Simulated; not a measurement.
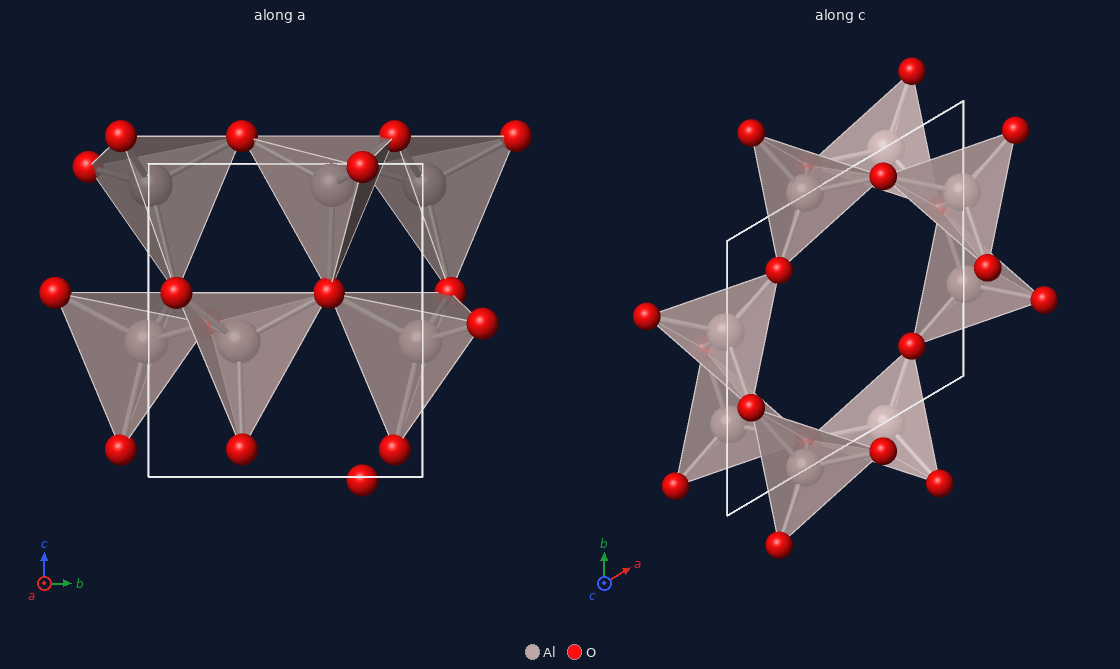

Shown here is a polyhedral view of the crystal, taken along the a axis and along the c axis. One simulation cell is framed, with atoms on its boundary repeated. A few atoms beyond the faces are included.

The program read this input:
```yaml
crystal:
  lattice:
    - [4.3509440991, -2.4799308942, 0.0]
    - [4.3509440991, 2.4799308942, 0.0]
    - [0.0, 0.0, 4.9296434453]
  atoms:
    - { symbol: Al, position: [0.9925494338, 0.6712779167, 0.9317266321] }
    - { symbol: Al, position: [0.3287220833, 0.0074505662, 0.9317266321] }
    - { symbol: Al, position: [0.6712779167, 0.9925494338, 0.4317266321] }
    - { symbol: Al, position: [0.0074505662, 0.3287220833, 0.4317266321] }
    - { symbol: O, position: [0.7808976515, 0.2191023485, 0.489134502] }
    - { symbol: O, position: [0.8987415551, 0.6590555385, 0.5875761169] }
    - { symbol: O, position: [0.3409444615, 0.1012584449, 0.5875761169] }
    - { symbol: O, position: [0.6590555385, 0.8987415551, 0.0875761169] }
    - { symbol: O, position: [0.1012584449, 0.3409444615, 0.0875761169] }
    - { symbol: O, position: [0.2191023485, 0.7808976515, 0.989134502] }
basis:
  ecutwfc: 500
kpoints:
  mp_grid: { grid: [6, 6, 6] }
hamiltonian:
  xc: r2scan
scf:
  occupations: { method: gaussian, width: 0.05 }
output:
  forces: true
  stress: true
  eigenvalues: true
```
Run as:
```sh
dft run input.yaml --threads 2 --pin off --max-ram 5120MiB --backend cpu --events-out ev --progress --plain --runs-dir out
```

Run with DFT r2SCAN, scalar-relativistic, plane waves, PAW and these settings: cutoff 500 eV, k-grid 6×6×6, Gaussian smearing of 0.05 eV, no spin polarisation.

> Metal or not?

An insulator at this level, with a gap of 6.06 eV on the k-mesh (the true edges may lie between mesh points, so the gap can be somewhat smaller).

> Which way would the volume go on relaxing?

The computed pressure is 55.3 GPa (compressed: it would expand). The stress isn't hydrostatic: its largest component is 90.0 GPa in size.

The initial geometry was a structure listed in the Materials Project. The cell was then strained or its atoms displaced on purpose. It went into a calculation with the program.

At this level of theory the run's own cell isn't at rest (compressed, at 55 GPa and forces up to 5.0 eV/Å), so its distances can differ from those at equilibrium, the more so the softer the solid.

Cost: the r2SCAN single point behind this (10 atoms in its input) needed 20 s of wall time on 2 threads of Arm Neoverse V1, with a peak memory of 0.61 GiB. The host was shared with other jobs. The program was a development build.
